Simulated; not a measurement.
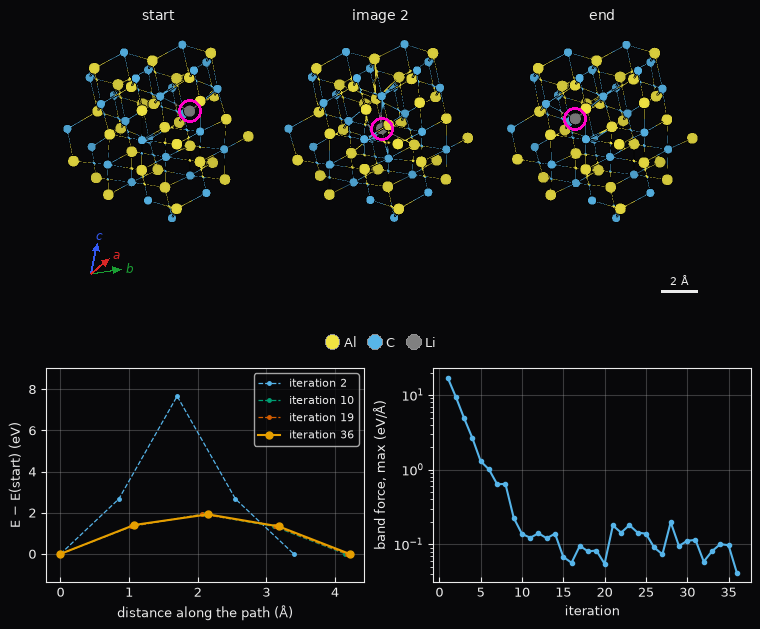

NEB run on a defect cell of composition LiAl16C12 (cell charge +1) (29 atoms in the cell). Images are numbered from 0 (start) to 4 (end). The plot follows the band through its iterations. Style: ball-and-stick. Shown: the atoms within 5.3 Å of the middle of the path, from a free direction. The moving atom is ringed, with any periodic copies. Bonds to atoms that aren't drawn are left out.

Method: DFT PBEsol, scalar-relativistic, plane waves, PAW. Set-up: plane-wave cutoff 420 eV; k-point mesh 3 × 3 × 3; Gaussian smearing 0.02 eV; 3 movable images; climbing image.

> How did the profile develop, and is the result final?

The result isn't final. The band hadn't converged when the run stopped after 36 iterations. The largest component of the band force went from 17 to 0.042 eV/Å. The barrier read from it is provisional, though the highest image hardly moved in the last two iterations. The first iteration put the highest image at 12.01 eV. The barrier is about 1.92 eV in both directions, with image 2 at the top; the ends have the same energy.

Limits of the set-up: the periodic images lie only 6.7 Å apart, so the values are limited by the cell's size; the cell is charged, on a uniform background, and energies carry no finite-size correction.

Cost: 11 min on 4 threads of Intel(R) Xeon(R) Platinum 8488C (Sapphire Rapids), with other jobs on the host, peak memory 1.7 GiB.
